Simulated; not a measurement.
**Nudged elastic band of Ga6HN6 (charge +1) (part 2 of 2)**

Ga6HN6 (defect cell, 13 atoms in the cell, total charge +1); DFT PBE, scalar-relativistic, plane waves, PAW, no spin polarisation; cutoff 420 eV, 3×3×3 k-mesh, Gaussian smearing of 0.02 eV. The structure derives from a Materials Project entry. It belongs to a series of runs on one base structure; here: climbing-image band for the jump of H by 1.25 A.

Geometry of the input (Å; fractional positions):
```
0.0000  0.0000  -5.2432
4.8276  2.7872  0.0000
0.0000  -5.5744  0.0000
Ga 0.4880  0.6613  0.6425
Ga 0.4970  0.3218  0.0000
Ga 0.4880  1.0188  0.3575
Ga 0.0009  0.3344  0.3348
Ga 0.0009  -0.0004  0.6652
Ga 0.0274  0.6600  -0.0000
N  0.1211  0.6662  0.6650
N  0.1288  0.3304  0.0000
N  0.1211  1.0012  0.3350
N  0.6259  0.3338  0.3291
N  0.6259  0.0047  0.6710
N  0.6338  0.6940  -0.0000
H  0.7006  -0.1298  0.0001
```

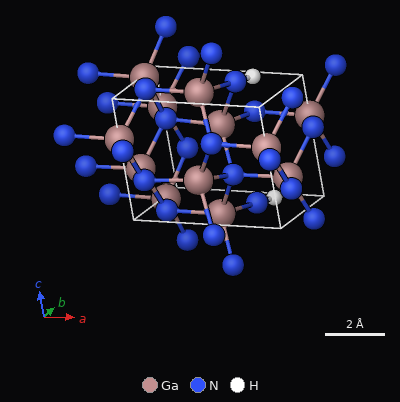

The structure as given in the input (ball-and-stick view of the cell of the calculation, seen slightly off an axis; bonded neighbours outside the cell are drawn too). An atom can appear more than once, as a periodic image.

```
SCF converged after 6 iterations
Free energy (F): -25031.865389 eV
Harris-Foulkes:  -25031.865389 eV  (|F-HF|=1.24e-9)
Internal energy: -25031.865389 eV  (E = F + TS)
E sigma→0 (E₀):  -25031.865389 eV
Fermi energy:    10.054515 eV
--- Per-component energies (eV) ---
  E_band       = -64.087762
  E_kinetic    = 1476.671293
  E_local      = -11813.377884  (includes V_loc(G=0)·N_el)
  E_nonlocal   = 2845.582215
  E_hartree    = 5427.812830
  E_xc         = -769.492175
  E_vxc        = -800.576154  (∫ρ·V_xc dr)
  E_paw        = -12723.596053  (= ΣΔE_a)
  E_vpaw       = -2628.011961  (= ΣTr[D̂ρ^β])
  E_aug_tail   = -0.000853  (compensation charges beyond the density's cutoff)
  E_ewald      = -9475.464763
  E_smearing   = -0.000000  (= −TS)
  E_closure    = -0.000000  (closes the sum)
  E_deformation_potential = 17.701271  (in the stress; not in F)
  Σ components = -25031.865389   (vs F -25031.865389, Δ=0.00e0)
--- Forces (eV/Å), atoms counted from 1 ---
  atom   1  Ga     0.00623181    -0.00350522     0.02182589
  atom   2  Ga     0.00294919     0.00389080     0.01585627
  atom   3  Ga    -0.00190323    -0.00461287     0.01586478
  atom   4  Ga     0.00363894    -0.00214516    -0.01978853
  atom   5  Ga     0.00079231    -0.00152412    -0.01741421
  atom   6  Ga     0.00167497     0.00002132    -0.01734170
  atom   7  N     -0.00081845     0.00044755    -0.02163062
  atom   8  N     -0.00124651     0.00007912    -0.01237910
  atom   9  N     -0.00071726     0.00100861    -0.01235974
  atom  10  N     -0.00601614     0.00348877     0.01476660
  atom  11  N      0.00076824     0.00245395     0.01480958
  atom  12  N     -0.00111848    -0.00121644     0.01467590
  atom  13  H     -0.00421361     0.00160099     0.00315460
  max |Σ_I F_I| component: 3.97e-5 eV/Å
--- Band table (eV; the first three rows and the last of 14) ---
  k-point 0: bands = ["-6.7214", "-5.7447", "-5.6552", "-5.4589", "-5.4234", "-5.3576", "-4.2171", "-4.2002", "-4.1713", "-4.1690", "-4.1015", "-4.0440", "-4.0364", "-4.0158", "-4.0106", "-3.9934", "-3.9842", "-3.9137", "-3.9068", "-3.7421", "-3.7297", "-3.7212", "-3.7005", "-3.6199", "-3.6025", "-3.5734", "-3.5604", "-3.5176", "-3.5026", "-3.5024", "-3.4874", "-2.6469", "-2.3970", "-2.2346", "-1.8724", "-1.8545", "2.3318", "2.6726", "3.9223", "4.0695", "4.2570", "4.3689", "4.4446", "6.1991", "6.2682", "6.3757", "6.4844", "6.6494", "6.9243", "8.2796", "8.2990", "9.1633", "9.2449", "9.3631", "10.7459", "12.9978", "14.2761", "14.3075", "15.8927", "16.3936", "17.0749", "17.1086", "17.2376", "17.2920", "18.2782", "18.3905", "18.4131"]
  k-point 1: bands = ["-6.4339", "-5.8520", "-5.6008", "-5.5370", "-5.4480", "-5.3633", "-4.2237", "-4.1843", "-4.1319", "-4.1199", "-4.0841", "-4.0704", "-4.0347", "-4.0109", "-3.9906", "-3.9834", "-3.9514", "-3.9328", "-3.9231", "-3.7807", "-3.7223", "-3.6915", "-3.6573", "-3.6234", "-3.6093", "-3.5918", "-3.5715", "-3.5413", "-3.5099", "-3.4959", "-3.4591", "-3.0959", "-2.5922", "-2.3317", "-1.9642", "-1.8414", "2.4580", "2.9270", "3.6182", "4.0694", "4.5851", "5.0178", "5.3010", "5.5438", "6.2584", "6.5347", "6.9390", "7.1576", "7.4453", "7.7433", "7.8333", "8.0265", "8.8110", "8.8597", "12.5518", "14.0507", "14.4423", "14.8888", "15.1250", "15.3202", "15.7223", "16.3046", "16.7129", "17.2798", "17.4845", "17.7853", "18.4566"]
  k-point 2: bands = ["-6.4339", "-5.8520", "-5.6008", "-5.5370", "-5.4479", "-5.3633", "-4.2237", "-4.1843", "-4.1319", "-4.1199", "-4.0841", "-4.0704", "-4.0347", "-4.0109", "-3.9906", "-3.9834", "-3.9514", "-3.9328", "-3.9231", "-3.7807", "-3.7223", "-3.6915", "-3.6573", "-3.6234", "-3.6093", "-3.5918", "-3.5715", "-3.5413", "-3.5099", "-3.4959", "-3.4591", "-3.0959", "-2.5922", "-2.3317", "-1.9642", "-1.8414", "2.4580", "2.9269", "3.6181", "4.0694", "4.5851", "5.0179", "5.3010", "5.5438", "6.2584", "6.5347", "6.9390", "7.1577", "7.4453", "7.7433", "7.8333", "8.0265", "8.8110", "8.8597", "12.5518", "14.0507", "14.4423", "14.8888", "15.1250", "15.3203", "15.7223", "16.3045", "16.7129", "17.2798", "17.4845", "17.7854", "18.4566"]
  k-point 13: bands = ["-6.1209", "-5.7984", "-5.5935", "-5.5487", "-5.4262", "-5.3856", "-4.2527", "-4.1567", "-4.1213", "-4.1161", "-4.0853", "-4.0703", "-4.0233", "-3.9954", "-3.9850", "-3.9843", "-3.9562", "-3.9510", "-3.8359", "-3.7948", "-3.7545", "-3.6377", "-3.6300", "-3.6154", "-3.6108", "-3.6058", "-3.5972", "-3.4911", "-3.4756", "-3.4710", "-3.3750", "-3.0904", "-3.0654", "-2.4972", "-2.4437", "-2.4002", "2.9742", "3.5424", "3.5983", "4.1257", "4.3881", "4.4194", "5.8140", "6.2565", "6.3736", "7.1308", "7.3303", "7.4719", "7.7158", "7.9635", "7.9825", "8.1941", "8.2266", "8.2863", "12.4900", "13.7105", "13.7513", "14.3031", "14.4260", "14.9188", "16.0245", "16.2130", "16.4088", "17.2814", "17.4091", "17.5317", "18.2872"]
this run last wrote the band of iteration 7 to [file]
--- NEB band (7 images, 7 band iterations, 278 SCF iterations) ---
  forward barrier  = 0.965957 eV
  backward barrier = 0.965957 eV
  lagrangian_above_aufbau_ev (what the smearing adds, to first order; not taken off the barriers): saddle image -0.000000 eV, end points -0.000000 and -0.000000 eV
  climbing image's point = of an order that was not read
  energies are F+E_penalty+E_count in eV, relative to image 0
  image     s (Å)  Δ vs image 0  max|band force component| (eV/Å)
      0    0.0000      0.000000                                 —
      1    0.2799      0.054422                          3.068e-2
      2    0.5598      0.453447                          2.981e-2
  *   3    0.8397      0.965957                          2.182e-2
      4    1.1192      0.454459                          2.995e-2
      5    1.3988      0.054856                          3.079e-2
      6    1.6784      0.000000                                 —
  climbing-image geometry (image 3):
  cell:  # Å, volume = 141.0970 Å³
    - [0.0, 0.0, -5.2431684262]
    - [4.827556226, 2.7871908866, 0.0]
    - [1.0e-10, -5.5743817732, 0.0]
  atoms:
    - { symbol: Ga, position: [0.4746655734723053, 0.6351099044745109, 0.6351211607576639] }
    - { symbol: Ga, position: [0.5014224928827153, 0.3453376354575982, 0.0059550825377095995] }
    - { symbol: Ga, position: [0.5014240828706928, 1.005944753522839, 0.34535581218125083] }
    - { symbol: Ga, position: [0.002837610781362881, 0.33630987545746144, 0.3363201204742702] }
    - { symbol: Ga, position: [0.01389451022444911, 0.007631571399069339, 0.6736468995151037] }
    - { symbol: Ga, position: [0.013899014474022415, 0.6736369942727667, 0.0076428916710305494] }
    - { symbol: N, position: [0.1180685321410599, 0.6688688081344457, 0.6688792593596395] }
    - { symbol: N, position: [0.13049970796748037, 0.3429221230424909, 0.007183025526507653] }
    - { symbol: N, position: [0.13050041584989042, 1.0071734656847477, 0.3429336253683435] }
    - { symbol: N, position: [0.6296643124894993, 0.3305212018564264, 0.33053357597847693] }
    - { symbol: N, position: [0.6368822507793641, -0.0026611350568346084, 0.7020030426991658] }
    - { symbol: N, position: [0.6368839712947937, 0.7019901384116997, -0.0026451096308233724] }
    - { symbol: H, position: [0.6686836328723644, -0.10480907420722113, -0.10478344358833887] }
```

### The last band as extended XYZ (Å, eV, eV/Å)
```
13
Lattice="0.0000 0.0000 -5.2432 4.8276 2.7872 0.0000 0.0000 -5.5744 0.0000" Properties=species:S:1:pos:R:3:forces:R:3 image=0 energy=-25032.83135
Ga    3.1927   -1.7385   -2.5586    0.0007  -0.0005  -0.0038
Ga    1.5535    0.8967   -2.6061    0.0006   0.0001  -0.0094
Ga    4.9184    0.8466   -2.5584    0.0006   0.0019  -0.0042
Ga    1.6141   -0.9343   -0.0046    0.0005   0.0019   0.0054
Ga   -0.0021   -3.7094   -0.0045    0.0021  -0.0003   0.0052
Ga    3.1860    1.8395   -0.1434   -0.0028  -0.0021   0.0062
N     3.2160   -1.8502   -0.6348    0.0000  -0.0015   0.0010
N     1.5952    0.9209   -0.6756    0.0001  -0.0002  -0.0032
N     4.8332    0.9230   -0.6348   -0.0014   0.0006   0.0014
N     1.6113   -0.9043   -3.2819   -0.0003   0.0006  -0.0018
N     0.0228   -3.7271   -3.2819   -0.0010  -0.0001  -0.0022
N     3.3502    1.9343   -3.3231    0.0022   0.0002   0.0023
H    -0.6266   -0.3624   -3.6733   -0.0011  -0.0006   0.0030
13
Lattice="0.0000 0.0000 -5.2432 4.8276 2.7872 0.0000 0.0000 -5.5744 0.0000" Properties=species:S:1:pos:R:3:forces:R:3 image=1 energy=-25032.77692
Ga    3.1537   -1.7015   -2.5204    0.1468   0.0891  -0.0398
Ga    1.5719    0.9195   -2.6092   -0.0875   0.0184   0.0390
Ga    4.9035    0.8510   -2.6075    0.0685   0.0387   0.0558
Ga    1.6183   -0.9506   -0.0121    0.0233   0.0166  -0.0071
Ga    0.0212   -3.7308   -0.0253   -0.0066   0.0471   0.0481
Ga    3.2303    1.8156   -0.1215   -0.0254   0.0030  -0.0762
N     3.2278   -1.8722   -0.6254    0.0184   0.0358  -0.0217
N     1.6288    0.9062   -0.6781   -0.0288   0.0221  -0.0010
N     4.8555    0.8962   -0.6700    0.0138   0.0292   0.0193
N     1.6107   -0.8939   -3.2942    0.0390   0.0651   0.0198
N     0.0107   -3.7547   -3.2951    0.0404   0.2041   0.0472
N     3.3905    1.9429   -3.3537   -0.1057  -0.1339   0.0430
H    -0.6752   -0.1480   -3.5685   -0.0963  -0.4354  -0.1265
13
Lattice="0.0000 0.0000 -5.2432 4.8276 2.7872 0.0000 0.0000 -5.5744 0.0000" Properties=species:S:1:pos:R:3:forces:R:3 image=2 energy=-25032.37790
Ga    3.0928   -1.7379   -2.4940    0.2996   0.3819  -0.0171
Ga    1.6170    0.9191   -2.6207   -0.3896   0.0051   0.0980
Ga    4.8721    0.8484   -2.6296    0.1950  -0.1682   0.0142
Ga    1.6170   -0.9496   -0.0144    0.0073  -0.0157  -0.0198
Ga    0.0290   -3.7388   -0.0534   -0.0159   0.0581   0.1503
Ga    3.2478    1.8242   -0.0909    0.0190   0.0024  -0.1822
N     3.2246   -1.8734   -0.6192    0.0144   0.0268  -0.0236
N     1.6499    0.9076   -0.6824    0.0084   0.0284   0.0025
N     4.8569    0.8901   -0.6829    0.0105   0.0459  -0.0040
N     1.6008   -0.9111   -3.3006    0.0989   0.1950   0.0231
N    -0.0015   -3.8325   -3.3153    0.1554   0.9011   0.2271
N     3.4405    2.0063   -3.3595    0.5114   0.4016  -0.1581
H    -0.6161    0.0722   -3.5181   -0.9144  -1.8624  -0.1103
13
Lattice="0.0000 0.0000 -5.2432 4.8276 2.7872 0.0000 0.0000 -5.5744 0.0000" Properties=species:S:1:pos:R:3:forces:R:3 image=3 energy=-25031.86539
Ga    3.0660   -1.7702   -2.4888    0.0062  -0.0035   0.0218
Ga    1.6671    0.9293   -2.6290    0.0029   0.0039   0.0159
Ga    4.8563    0.8786   -2.6291   -0.0019  -0.0046   0.0159
Ga    1.6236   -0.9374   -0.0149    0.0036  -0.0021  -0.0198
Ga    0.0368   -3.7339   -0.0729    0.0008  -0.0015  -0.0174
Ga    3.2520    1.8350   -0.0729    0.0017   0.0000  -0.0173
N     3.2290   -1.8643   -0.6191   -0.0008   0.0004  -0.0216
N     1.6555    0.9157   -0.6842   -0.0012   0.0001  -0.0124
N     4.8622    0.8955   -0.6842   -0.0007   0.0010  -0.0124
N     1.5956   -0.9213   -3.3014   -0.0060   0.0035   0.0148
N    -0.0128   -3.9207   -3.3393    0.0008   0.0025   0.0148
N     3.3889    1.9713   -3.3393   -0.0011  -0.0012   0.0147
H    -0.5060    0.2920   -3.5060   -0.0042   0.0016   0.0032
13
Lattice="0.0000 0.0000 -5.2432 4.8276 2.7872 0.0000 0.0000 -5.5744 0.0000" Properties=species:S:1:pos:R:3:forces:R:3 image=4 energy=-25032.37689
Ga    3.0514   -1.8095   -2.4940   -0.1811  -0.4503  -0.0168
Ga    1.7011    0.9308   -2.6296    0.2433  -0.0846   0.0141
Ga    4.8400    0.9271   -2.6207   -0.1992   0.3349   0.0981
Ga    1.6307   -0.9256   -0.0144    0.0174   0.0014  -0.0199
Ga    0.0440   -3.7248   -0.0909    0.0075  -0.0177  -0.1823
Ga    3.2523    1.8442   -0.0535   -0.0585  -0.0153   0.1502
N     3.2346   -1.8559   -0.6192   -0.0162  -0.0259  -0.0237
N     1.6575    0.9231   -0.6829   -0.0344  -0.0319  -0.0040
N     4.8664    0.9045   -0.6824   -0.0204  -0.0216   0.0025
N     1.5893   -0.9308   -3.3006   -0.1194  -0.1832   0.0231
N    -0.0174   -3.9828   -3.3594   -0.0924  -0.6452  -0.1583
N     3.3182    1.9175   -3.3153   -0.7030  -0.5854   0.2272
H    -0.3710    0.4971   -3.5180    1.1563   1.7247  -0.1101
13
Lattice="0.0000 0.0000 -5.2432 4.8276 2.7872 0.0000 0.0000 -5.5744 0.0000" Properties=species:S:1:pos:R:3:forces:R:3 image=5 energy=-25032.77649
Ga    3.0501   -1.8804   -2.5203   -0.0039  -0.1725  -0.0400
Ga    1.7146    0.9024   -2.6076    0.0010  -0.0791   0.0559
Ga    4.8170    0.9661   -2.6092   -0.0599   0.0673   0.0392
Ga    1.6323   -0.9262   -0.0122   -0.0027  -0.0286  -0.0071
Ga    0.0427   -3.7054   -0.1214   -0.0152   0.0205  -0.0766
Ga    3.2415    1.8470   -0.0253   -0.0442  -0.0180   0.0484
N     3.2352   -1.8592   -0.6253   -0.0219  -0.0341  -0.0218
N     1.6515    0.9213   -0.6701   -0.0184  -0.0267   0.0194
N     4.8570    0.9235   -0.6781   -0.0337   0.0139  -0.0010
N     1.5793   -0.9480   -3.2942   -0.0372  -0.0667   0.0198
N     0.0124   -3.9080   -3.3538    0.0632   0.1587   0.0430
N     3.2569    1.8681   -3.2951   -0.1576  -0.1378   0.0475
H    -0.2101    0.6584   -3.5683    0.3307   0.3032  -0.1268
13
Lattice="0.0000 0.0000 -5.2432 4.8276 2.7872 0.0000 0.0000 -5.5744 0.0000" Properties=species:S:1:pos:R:3:forces:R:3 image=6 energy=-25032.83135
Ga    3.1015   -1.8956   -2.5584    0.0013  -0.0015  -0.0042
Ga    1.7256    0.8915   -2.5586   -0.0008  -0.0004  -0.0038
Ga    4.8273    0.9935   -2.6061   -0.0002  -0.0005  -0.0094
Ga    1.6161   -0.9307   -0.0045   -0.0013  -0.0017   0.0052
Ga    0.0001   -3.6789   -0.1434   -0.0004   0.0035   0.0062
Ga    3.2113    1.8565   -0.0046    0.0014  -0.0013   0.0054
N     3.2103   -1.8600   -0.6348    0.0012   0.0009   0.0014
N     1.6173    0.9272   -0.6348   -0.0013   0.0007   0.0010
N     4.8275    0.9452   -0.6756   -0.0002   0.0000  -0.0032
N     1.5884   -0.9434   -3.2819    0.0004   0.0009  -0.0022
N     0.0000   -3.8685   -3.3231   -0.0009  -0.0020   0.0023
N     3.2388    1.8439   -3.2819    0.0006   0.0000  -0.0018
H    -0.0006    0.7238   -3.6733    0.0000   0.0013   0.0030
```

### Results in brief

- outcome: converged
- highest image above the start: 0.966 eV
- highest image above the end: 0.966 eV
- electrons treated: 108
- wall time: 4.2 min (CPU time 11 min)
- peak memory: 1.1 GiB

### Notes

The cell is charged and computed with a neutralising background, so its energy and pressure depend on the cell and aren't those of a real crystal. The order of the saddle point was not checked.
